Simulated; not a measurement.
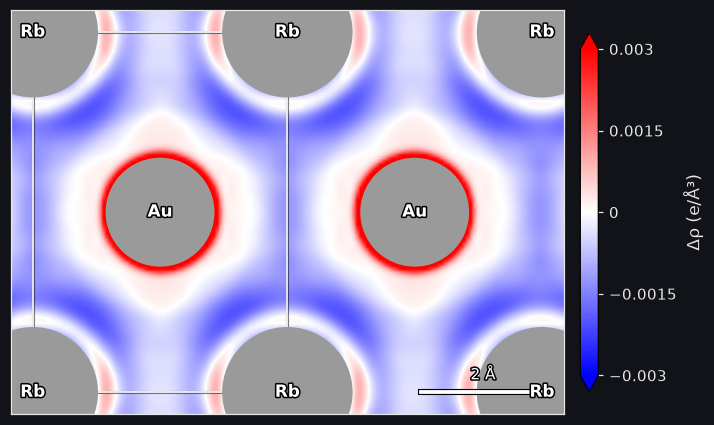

RbAu: difference of two self-consistent densities at the same geometry, ρ(r2SCAN) − ρ(PBE), on the (011) plane of the conventional cell. Grey discs cover the cores, where the PAW densities can't be compared. Cores are masked to 1.0 Å (Rb) and 0.9 Å (Au).

Space group Pm-3m. Spin-orbit coupling, left out here, splits and shifts the levels of such heavy elements, by tenths of an eV up to several eV.

Both runs: unnamed code, scalar-relativistic, plane waves and PAW, same cutoff, k-points and PAW files (made with PBE).

Question: What differs between the two levels of theory?

Answer: Against PBE, and outside the masked cores, the largest gain lies at the edge of the masked core of Au, and the largest loss, 0.002 e/Å³, lies 1.5 Å from a rubidium nucleus and 2.0 Å from a gold one.
- Bader charges are Rb +0.76 and Au −0.76 e with PBE and Rb +0.78 and Au −0.78 e with r2SCAN.
- At this volume the pressure is 1 GPa with PBE and 0 GPa with r2SCAN.
- The gap on the mesh is 0.23 eV with PBE and 0.53 eV with r2SCAN.

Run times: 21 s (r2SCAN) and 17 s (base cell), on 1 thread of Arm Neoverse N1 (shared host).
